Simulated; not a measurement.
System: Ti₅As₃.

Space group P6_3/mcm. The cell comes from a database of computed structures, not from a measurement.

```yaml
crystal:
  lattice:
    - [7.56020, 0.00000, 0.00000]
    - [-3.78010, 6.54732, 0.00000]
    - [0.00000, 0.00000, 5.19658]
  atoms:
    - { symbol: Ti, position: [0.25533, 0.00000, 0.25000] }
    - { symbol: Ti, position: [0.74467, 0.00000, 0.75000] }
    - { symbol: Ti, position: [0.00000, 0.25533, 0.25000] }
    - { symbol: Ti, position: [0.00000, 0.74467, 0.75000] }
    - { symbol: Ti, position: [0.74467, 0.74467, 0.25000] }
    - { symbol: Ti, position: [0.25533, 0.25533, 0.75000] }
    - { symbol: Ti, position: [0.33333, 0.66667, 0.00000] }
    - { symbol: Ti, position: [0.66667, 0.33333, 0.00000] }
    - { symbol: Ti, position: [0.66667, 0.33333, 0.50000] }
    - { symbol: Ti, position: [0.33333, 0.66667, 0.50000] }
    - { symbol: As, position: [0.61489, 0.00000, 0.25000] }
    - { symbol: As, position: [0.38511, 0.00000, 0.75000] }
    - { symbol: As, position: [0.00000, 0.61489, 0.25000] }
    - { symbol: As, position: [0.00000, 0.38511, 0.75000] }
    - { symbol: As, position: [0.38511, 0.38511, 0.25000] }
    - { symbol: As, position: [0.61489, 0.61489, 0.75000] }
```

Level of theory: DFT PBE, scalar-relativistic, plane waves, PAW.

What makes up the frontier states of this crystal?

Answer. The calculation finds no gap at the Fermi level.
The states at the Fermi level: Ti 3d (95 %) by Löwdin projection on a minimal orbital set; in space Ti about 80 % and As about 20 %.

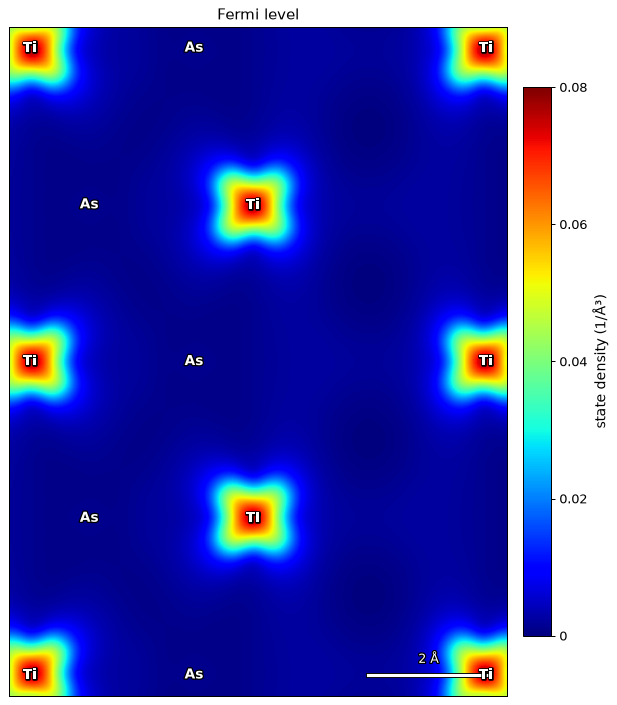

Computed densities of these states (window −0.25 to +0.25 eV about the Fermi level) on the (100) plane of the conventional cell.

In a PAW calculation such maps are meaningful between the atoms, not at the nuclei.

The run took 65 s on 4 threads of Arm Neoverse N1, on a shared host, peak memory 1.6 GiB.
